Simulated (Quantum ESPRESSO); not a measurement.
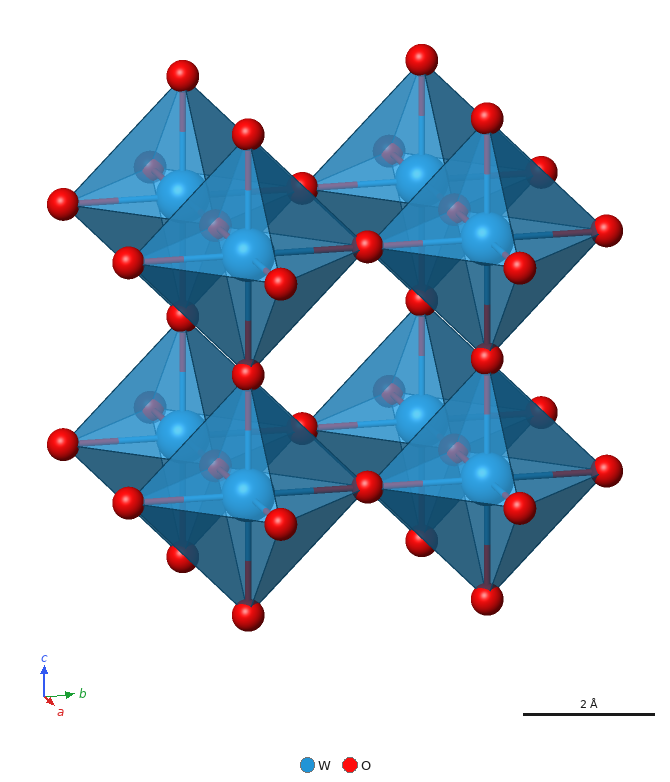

Fig. 1: The structure (polyhedral view of the cell of the calculation, seen slightly off an axis; polyhedra are completed across the faces of the cell). An atom can appear more than once, as a periodic image.

WO$_{3}$: single-point calculation

System: WO$_{3}$ (Pm-3m, 4 atoms in the cell).
Method: Kohn-Sham DFT of a periodic cell, PBE, SSSP 1.3 efficiency PBE, no spin polarisation (Quantum ESPRESSO 7.5).

The structure derives from a Materials Project entry.

**Log**
```
This program is part of the open-source Quantum ESPRESSO suite
     for quantum simulation of materials; please cite
         "P. Giannozzi et al., J. Phys.:Condens. Matter 21 395502 (2009);
         "P. Giannozzi et al., J. Phys.:Condens. Matter 29 465901 (2017);
         "P. Giannozzi et al., J. Chem. Phys. 152 154105 (2020);
          URL
     in publications or presentations arising from this work. More details at

     file O.pbe-n-kjpaw_psl.0.1.UPF: wavefunction(s)  2P renormalized
     Message from routine setup:
     using ibrav=0 with symmetry is DISCOURAGED, use correct ibrav instead

     G-vector sticks info
     --------------------
     sticks:   dense  smooth     PW     G-vecs:    dense   smooth      PW
     Sum        2709    1353    385               105759    37385    5743

     Using Slab Decomposition

     bravais-lattice index     =            0
     lattice parameter (alat)  =       7.1927  a.u.
     unit-cell volume          =     372.1115 (a.u.)^3
     number of atoms/cell      =            4
     number of atomic types    =            2
     number of electrons       =        32.00
     number of Kohn-Sham states=           24
     kinetic-energy cutoff     =      82.0000  Ry
     charge density cutoff     =     656.0000  Ry
     scf convergence threshold =      8.0E-10
     mixing beta               =       0.5000
     number of iterations used =            8  plain     mixing
     Exchange-correlation= SLA  PW   PBX  PBC
                           (   1   4   3   4   0   0   0)

     celldm(1)=   7.192685  celldm(2)=   0.000000  celldm(3)=   0.000000
     celldm(4)=   0.000000  celldm(5)=   0.000000  celldm(6)=   0.000000

     crystal axes: (cart. coord. in units of alat)
               a(1) = (   1.000000   0.000000   0.000000 )
               a(2) = (   0.000000   1.000000   0.000000 )
               a(3) = (   0.000000   0.000000   1.000000 )

     reciprocal axes: (cart. coord. in units 2 pi/alat)
               b(1) = (  1.000000  0.000000  0.000000 )
               b(2) = (  0.000000  1.000000  0.000000 )
               b(3) = (  0.000000  0.000000  1.000000 )

     PseudoPot. # 1 for W  read from file:
     W_pbe_v1.2.uspp.F.UPF
     Pseudo is Ultrasoft + core correction, Zval = 14.0
     Generated by new atomic code, or converted to UPF format
     Using radial grid of  923 points,  8 beta functions with:
                l(1) =   0
                l(2) =   0
                l(3) =   0
                l(4) =   1
                l(5) =   1
                l(6) =   2
                l(7) =   2
                l(8) =   3
     Q(r) pseudized with  6 coefficients,  rinner =    1.350   1.350   1.350
                                                       1.350   1.350   1.350
                                                       1.350

     PseudoPot. # 2 for O  read from file:
     O.pbe-n-kjpaw_psl.0.1.UPF
     Pseudo is Projector augmented-wave + core cor, Zval =  6.0
     Generated using "atomic" code by A. Dal Corso  v.5.0.99 svn rev. 10869
     Shape of augmentation charge: BESSEL
     Using radial grid of 1095 points,  4 beta functions with:
                l(1) =   0
                l(2) =   0
                l(3) =   1
                l(4) =   1
     Q(r) pseudized with 0 coefficients

     atomic species   valence    mass     pseudopotential
     W                14.00   183.84000     W ( 1.00)
     O                 6.00    15.99900     O ( 1.00)

     48 Sym. Ops., with inversion, found

   Cartesian axes

     site n.     atom                  positions (alat units)
         1        W      tau(   1) = (   0.0000000   0.0000000   0.0000000  )
         2        O      tau(   2) = (   0.5000000   0.0000000   0.0000000  )
         3        O      tau(   3) = (   0.0000000   0.5000000   0.0000000  )
         4        O      tau(   4) = (   0.0000000   0.0000000   0.5000000  )

     number of k points=    20  Fermi-Dirac smearing, width (Ry)=  0.0100
                       cart. coord. in units 2pi/alat
        k(    1) = (   0.0000000   0.0000000   0.0000000), wk =   0.0058309
        k(    2) = (   0.0000000   0.0000000   0.1428571), wk =   0.0349854
        k(    3) = (   0.0000000   0.0000000   0.2857143), wk =   0.0349854
        k(    4) = (   0.0000000   0.0000000   0.4285714), wk =   0.0349854
        k(    5) = (   0.0000000   0.1428571   0.1428571), wk =   0.0699708
        k(    6) = (   0.0000000   0.1428571   0.2857143), wk =   0.1399417
        k(    7) = (   0.0000000   0.1428571   0.4285714), wk =   0.1399417
        k(    8) = (   0.0000000   0.2857143   0.2857143), wk =   0.0699708
        k(    9) = (   0.0000000   0.2857143   0.4285714), wk =   0.1399417
        k(   10) = (   0.0000000   0.4285714   0.4285714), wk =   0.0699708
        k(   11) = (   0.1428571   0.1428571   0.1428571), wk =   0.0466472
        k(   12) = (   0.1428571   0.1428571   0.2857143), wk =   0.1399417
        k(   13) = (   0.1428571   0.1428571   0.4285714), wk =   0.1399417
        k(   14) = (   0.1428571   0.2857143   0.2857143), wk =   0.1399417
        k(   15) = (   0.1428571   0.2857143   0.4285714), wk =   0.2798834
        k(   16) = (   0.1428571   0.4285714   0.4285714), wk =   0.1399417
        k(   17) = (   0.2857143   0.2857143   0.2857143), wk =   0.0466472
        k(   18) = (   0.2857143   0.2857143   0.4285714), wk =   0.1399417
        k(   19) = (   0.2857143   0.4285714   0.4285714), wk =   0.1399417
        k(   20) = (   0.4285714   0.4285714   0.4285714), wk =   0.0466472

     Dense  grid:   105759 G-vectors     FFT dimensions: (  60,  60,  60)

     Smooth grid:    37385 G-vectors     FFT dimensions: (  45,  45,  45)

     Initial potential from superposition of free atoms

     starting charge      31.8997, renormalised to      32.0000

     negative rho (up, down):  6.275E-02 0.000E+00
     Starting wfcs are   25 randomized atomic wfcs

     Self-consistent Calculation

     iteration #  1     ecut=    82.00 Ry     beta= 0.50
     Davidson diagonalization with overlap
     ethr =  1.00E-02,  avg # of iterations =  4.9

     negative rho (up, down):  6.238E-02 0.000E+00

     total energy              =    -283.60833052 Ry
     estimated scf accuracy    <       1.78781273 Ry

     iteration #  2     ecut=    82.00 Ry     beta= 0.50
     Davidson diagonalization with overlap
     ethr =  5.59E-03,  avg # of iterations =  2.0

     negative rho (up, down):  6.480E-02 0.000E+00

     total energy              =    -283.87200072 Ry
     estimated scf accuracy    <       2.30128827 Ry

     iteration #  3     ecut=    82.00 Ry     beta= 0.50
     Davidson diagonalization with overlap
     ethr =  5.59E-03,  avg # of iterations =  1.4

     negative rho (up, down):  6.481E-02 0.000E+00

     total energy              =    -284.33387056 Ry
     estimated scf accuracy    <       0.07785624 Ry

     iteration #  4     ecut=    82.00 Ry     beta= 0.50
     Davidson diagonalization with overlap
     ethr =  2.43E-04,  avg # of iterations =  2.1

     negative rho (up, down):  6.504E-02 0.000E+00

     total energy              =    -284.33221955 Ry
     estimated scf accuracy    <       0.01714835 Ry

     iteration #  5     ecut=    82.00 Ry     beta= 0.50
     Davidson diagonalization with overlap
     ethr =  5.36E-05,  avg # of iterations =  2.0

     negative rho (up, down):  6.515E-02 0.000E+00

     total energy              =    -284.33687445 Ry
     estimated scf accuracy    <       0.00687371 Ry

     iteration #  6     ecut=    82.00 Ry     beta= 0.50
     Davidson diagonalization with overlap
     ethr =  2.15E-05,  avg # of iterations =  1.1

     negative rho (up, down):  6.528E-02 0.000E+00

     total energy              =    -284.33680916 Ry
     estimated scf accuracy    <       0.00097605 Ry

     iteration #  7     ecut=    82.00 Ry     beta= 0.50
     Davidson diagonalization with overlap
     ethr =  3.05E-06,  avg # of iterations =  3.9

     negative rho (up, down):  6.526E-02 0.000E+00

     total energy              =    -284.33707616 Ry
     estimated scf accuracy    <       0.00010314 Ry

     iteration #  8     ecut=    82.00 Ry     beta= 0.50
     Davidson diagonalization with overlap
     ethr =  3.22E-07,  avg # of iterations =  1.1

     negative rho (up, down):  6.530E-02 0.000E+00

     total energy              =    -284.33706978 Ry
     estimated scf accuracy    <       0.00002784 Ry

     iteration #  9     ecut=    82.00 Ry     beta= 0.50
     Davidson diagonalization with overlap
     ethr =  8.70E-08,  avg # of iterations =  1.5

     negative rho (up, down):  6.530E-02 0.000E+00

     total energy              =    -284.33707433 Ry
     estimated scf accuracy    <       0.00000017 Ry

     iteration # 10     ecut=    82.00 Ry     beta= 0.50
     Davidson diagonalization with overlap
     ethr =  5.39E-10,  avg # of iterations =  4.7

     negative rho (up, down):  6.529E-02 0.000E+00

     total energy              =    -284.33707454 Ry
     estimated scf accuracy    <       0.00000008 Ry

     iteration # 11     ecut=    82.00 Ry     beta= 0.50
     Davidson diagonalization with overlap
     ethr =  2.43E-10,  avg # of iterations =  1.3

     negative rho (up, down):  6.530E-02 0.000E+00

     total energy              =    -284.33707454 Ry
     estimated scf accuracy    <          7.0E-09 Ry

     iteration # 12     ecut=    82.00 Ry     beta= 0.50
     Davidson diagonalization with overlap
     ethr =  2.20E-11,  avg # of iterations =  3.6

     negative rho (up, down):  6.530E-02 0.000E+00

     total energy              =    -284.33707454 Ry
     estimated scf accuracy    <          1.9E-09 Ry

     iteration # 13     ecut=    82.00 Ry     beta= 0.50
     Davidson diagonalization with overlap
     ethr =  6.03E-12,  avg # of iterations =  1.0

     negative rho (up, down):  6.530E-02 0.000E+00

     total energy              =    -284.33707454 Ry
     estimated scf accuracy    <          8.8E-10 Ry

     iteration # 14     ecut=    82.00 Ry     beta= 0.50
     Davidson diagonalization with overlap
     ethr =  2.75E-12,  avg # of iterations =  2.0

     negative rho (up, down):  6.530E-02 0.000E+00

     End of self-consistent calculation

          k = 0.0000 0.0000 0.0000 (  4697 PWs)   bands (ev):

   -68.6730 -32.8811 -32.8811 -32.8811 -12.3415 -11.5514 -11.5514   3.0052
     3.0052   3.0052   4.9249   4.9249   4.9249   5.0647   5.0647   5.0647
     6.7631   6.7631   6.7631  11.7474  11.7474  12.9183  20.4800  20.5235

          k = 0.0000 0.0000 0.1429 (  4701 PWs)   bands (ev):

   -68.6729 -32.8957 -32.8805 -32.8805 -12.2479 -11.5474 -11.4014   2.3370
     2.9716   2.9716   4.3387   4.3387   4.4870   4.8683   5.0228   5.0228
     6.7734   7.6722   7.6722  11.7499  12.6887  13.3352  19.8213  20.7904

          k = 0.0000 0.0000 0.2857 (  4685 PWs)   bands (ev):

   -68.6726 -32.9281 -32.8790 -32.8790 -12.1173 -11.5384 -10.9218   0.6437
     2.8213   2.8213   3.6757   3.6757   3.9334   4.7441   5.0287   5.0287
     6.7967   9.0882   9.0882  11.7554  13.7414  14.7077  18.6247  21.6851

          k = 0.0000 0.0000 0.4286 (  4672 PWs)   bands (ev):

   -68.6724 -32.9539 -32.8778 -32.8778 -12.0597 -11.5311 -10.4014  -0.7019
     2.6021   2.6021   3.4480   3.4480   3.6864   4.6473   5.0354   5.0354
     6.8155  10.0851  10.0851  11.7599  14.5384  15.6594  17.5881  22.3703

          k = 0.0000 0.1429 0.1429 (  4663 PWs)   bands (ev):

   -68.6728 -32.8951 -32.8949 -32.8798 -12.1421 -11.4580 -11.3484   2.3117
     2.3247   2.9466   3.5399   4.1478   4.5770   4.5864   4.6818   5.0407
     7.6108   7.7443   8.1861  12.2174  13.2972  13.6317  19.9700  20.1510

          k = 0.0000 0.1429 0.2857 (  4672 PWs)   bands (ev):

   -68.6725 -32.9274 -32.8935 -32.8783 -12.0009 -11.4138 -10.9130   0.6467
     2.1992   2.7992   2.8211   3.5746   4.2224   4.4868   4.6737   5.0600
     7.6893   9.0952   9.3335  12.3732  14.2594  14.9828  18.8097  20.7025

          k = 0.0000 0.1429 0.4286 (  4667 PWs)   bands (ev):

   -68.6723 -32.9531 -32.8923 -32.8771 -11.9435 -11.4027 -10.3947  -0.6994
     1.9643   2.6039   2.6122   3.3524   4.0154   4.4829   4.6900   5.0010
     7.7050  10.0893  10.2602  12.4042  15.0966  15.8524  17.7882  21.4288

          k = 0.0000 0.2857 0.2857 (  4675 PWs)   bands (ev):

   -68.6723 -32.9260 -32.9257 -32.8768 -11.8651 -10.9994 -10.8387   0.5167
     0.8372   1.6949   2.7874   3.2062   4.0990   4.3148   4.3571   5.4916
     9.0302   9.1736  10.0625  12.8538  15.2328  16.1366  19.2104  19.4341

          k = 0.0000 0.2857 0.4286 (  4665 PWs)   bands (ev):

   -68.6721 -32.9515 -32.9246 -32.8756 -11.8183 -10.9146 -10.3794  -0.7005
     0.7401   1.2022   2.6348   3.0053   4.0223   4.1648   4.3723   5.6548
     9.1094  10.0990  10.8022  12.9943  16.0439  16.9772  18.2733  19.9280

          k = 0.0000 0.4286 0.4286 (  4664 PWs)   bands (ev):

   -68.6719 -32.9503 -32.9502 -32.8744 -11.7778 -10.3838 -10.3556  -0.8357
    -0.4970   0.7505   2.6425   2.6874   3.9047   4.2095   4.2120   5.9991
    10.0921  10.1186  11.4091  13.1812  16.6112  18.2670  18.6997  18.7124

          k = 0.1429 0.1429 0.1429 (  4659 PWs)   bands (ev):

   -68.6727 -32.8945 -32.8942 -32.8942 -12.0116 -11.3440 -11.3440   2.3018
     2.3018   2.3070   3.4794   3.4794   3.6666   4.8542   4.8542   5.1254
     8.0565   8.2570   8.2570  13.2978  13.2978  13.9214  20.2110  20.3552

          k = 0.1429 0.1429 0.2857 (  4679 PWs)   bands (ev):

   -68.6724 -32.9267 -32.8929 -32.8927 -11.8385 -11.3343 -10.9048   0.6498
     2.1665   2.2361   2.7742   2.7925   3.5882   4.6916   4.9265   5.1759
     8.1927   9.2967   9.3889  13.2970  14.5396  15.1615  18.9669  20.6820

          k = 0.1429 0.1429 0.4286 (  4672 PWs)   bands (ev):

   -68.6722 -32.9524 -32.8917 -32.8915 -11.7748 -11.3264 -10.3881  -0.6970
     1.9069   2.0642   2.5450   2.5982   3.6017   4.5372   4.9494   5.1378
     8.2135  10.2242  10.3060  13.2921  15.4076  16.0044  17.9661  20.8993

          k = 0.1429 0.2857 0.2857 (  4657 PWs)   bands (ev):

   -68.6722 -32.9253 -32.9250 -32.8913 -11.6387 -10.9796 -10.8335   0.5231
     0.8346   1.7016   2.1943   2.5562   3.0133   4.8887   4.9009   5.5079
     9.2516   9.4339  10.0782  14.0344  15.3786  16.1368  19.2555  19.4114

          k = 0.1429 0.2857 0.4286 (  4670 PWs)   bands (ev):

   -68.6720 -32.9508 -32.9239 -32.8901 -11.5831 -10.9034 -10.3730  -0.6980
     0.7400   1.2163   2.0267   2.3701   2.9555   4.8032   4.9328   5.6647
     9.3548  10.2702  10.8134  14.1717  16.0513  17.0200  18.3922  19.6348

          k = 0.1429 0.4286 0.4286 (  4649 PWs)   bands (ev):

   -68.6718 -32.9496 -32.9495 -32.8889 -11.5363 -10.3773 -10.3493  -0.8326
    -0.4970   0.7682   2.0373   2.0751   2.8327   4.8506   4.8507   6.0016
    10.2644  10.2983  11.4149  14.3966  16.3820  18.2928  18.6909  18.8572

          k = 0.2857 0.2857 0.2857 (  4656 PWs)   bands (ev):

   -68.6720 -32.9238 -32.9234 -32.9234 -11.1791 -10.8217 -10.8217   0.5422
     0.5422   1.0323   1.7337   1.7665   1.7665   5.3638   5.3638   5.6066
     9.9050  10.1645  10.1645  15.6977  16.1331  16.1331  18.8027  19.9538

          k = 0.2857 0.2857 0.4286 (  4655 PWs)   bands (ev):

   -68.6718 -32.9492 -32.9224 -32.9222 -11.0561 -10.8121 -10.3582  -0.6980
     0.5681   0.9693   1.2201   1.3119   1.7776   5.4452   5.5111   5.7449
    10.0817  10.7454  10.8943  15.9801  16.1234  17.3274  18.6285  19.3632

          k = 0.2857 0.4286 0.4286 (  4672 PWs)   bands (ev):

   -68.6716 -32.9480 -32.9479 -32.9211 -10.9289 -10.3623 -10.3352  -0.8252
    -0.5176   0.8060   0.8509   1.2928   1.2948   5.6226   5.6317   6.0078
    10.8026  10.8436  11.4280  15.8475  16.6861  18.3197  18.8954  19.3149

          k = 0.4286 0.4286 0.4286 (  4686 PWs)   bands (ev):

   -68.6714 -32.9467 -32.9466 -32.9466 -10.3753 -10.3237 -10.3237  -0.8188
    -0.8188  -0.2506   0.8290   0.8508   0.8508   5.9918   5.9918   6.0290
    11.3962  11.4492  11.4492  15.4459  18.3280  18.3280  19.3401  19.9666

     the Fermi energy is     6.5086 ev

!    total energy              =    -284.33707454 Ry
     estimated scf accuracy    <          8.8E-11 Ry
     smearing contrib. (-TS)   =      -0.00114999 Ry
     internal energy E=F+TS    =    -284.33592456 Ry

     The total energy is F=E-TS. E is the sum of the following terms:
     one-electron contribution =    -121.73774241 Ry
     hartree contribution      =      73.48349727 Ry
     xc contribution           =     -63.40610864 Ry
     ewald contribution        =    -144.13435746 Ry
     one-center paw contrib.   =     -28.54121331 Ry

     convergence has been achieved in  14 iterations

     negative rho (up, down):  6.530E-02 0.000E+00

     Forces acting on atoms (cartesian axes, Ry/au):

     atom    1 type  1   force =     0.00000000    0.00000000    0.00000000
     atom    2 type  2   force =     0.00000000    0.00000000    0.00000000
     atom    3 type  2   force =     0.00000000    0.00000000    0.00000000
     atom    4 type  2   force =     0.00000000    0.00000000    0.00000000

     Total force =     0.000000     Total SCF correction =     0.000000

     Computing stress (Cartesian axis) and pressure

     negative rho (up, down):  6.530E-02 0.000E+00
          total   stress  (Ry/bohr**3)                   (kbar)     P=       50.99
   0.00034664   0.00000000   0.00000000           50.99        0.00        0.00
   0.00000000   0.00034664   0.00000000            0.00       50.99        0.00
   0.00000000   0.00000000   0.00034664            0.00        0.00       50.99

=------------------------------------------------------------------------------=
   JOB DONE.
=------------------------------------------------------------------------------=
```

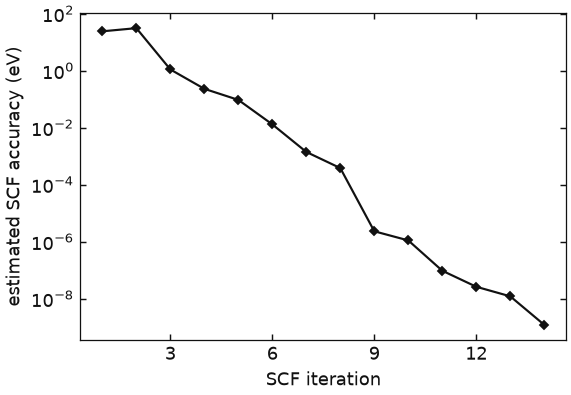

Fig. 2: Convergence of the self-consistent field: estimated SCF accuracy against the iteration. The field takes 14 iterations in all.

This output came from the following input.

**The input**
```
&CONTROL
  calculation = 'scf'
  prefix = 'pwscf'
  outdir = './tmp'
  pseudo_dir = './pseudo'
  tprnfor = .true.
  tstress = .true.
  disk_io = 'nowf'
/
&SYSTEM
  ibrav = 0
  nat = 4
  ntyp = 2
  ecutwfc = 82
  ecutrho = 656
  nbnd = 24
  occupations = 'smearing'
  smearing = 'fd'
  degauss = 0.00999582
/
&ELECTRONS
  conv_thr = 8d-10
  electron_maxstep = 120
  mixing_beta = 0.5
/
ATOMIC_SPECIES
W    183.8400 W_pbe_v1.2.uspp.F.UPF
O     15.9990 O.pbe-n-kjpaw_psl.0.1.UPF
CELL_PARAMETERS angstrom
   3.8062047500    0.0000000000    0.0000000000
   0.0000000000    3.8062047500    0.0000000000
   0.0000000000    0.0000000000    3.8062047500
ATOMIC_POSITIONS crystal
W      0.0000000000    0.0000000000    0.0000000000
O      0.5000000000    0.0000000000    0.0000000000
O      0.0000000000    0.5000000000    0.0000000000
O      0.0000000000    0.0000000000    0.5000000000
K_POINTS automatic
7 7 7 0 0 0
```

Launched with:
```bash
OMP_NUM_THREADS=1 pw.x -in pw.in > pw.out
```

**Summary**

```json
{"quantity": "outcome", "value": "converged"}
{"quantity": "space group (tolerance 0.01 Å)", "value": "Pm-3m (221)"}
{"quantity": "electrons treated", "value": "32"}
{"quantity": "free energy", "value": "−3868.6030 eV"}
{"quantity": "Fermi energy", "value": "6.509 eV"}
{"quantity": "gap on the k-point mesh", "value": "0.73 eV"}
{"quantity": "pressure", "value": "5.10 GPa"}
{"quantity": "largest force (length of the vector)", "value": "under 0.001 eV/Å"}
{"quantity": "hardware", "value": "1 thread of Arm Neoverse V2, 24 GiB of memory available, shared host"}
{"quantity": "wall time", "value": "75 s"}
{"quantity": "peak memory", "value": "0.74 GiB"}
```

**Notes**

Notes on the run: negative rho. Spin–orbit coupling is left out, which matters for W. The cell is under a pressure of 5.1 GPa at this level, so it is not at its equilibrium volume.
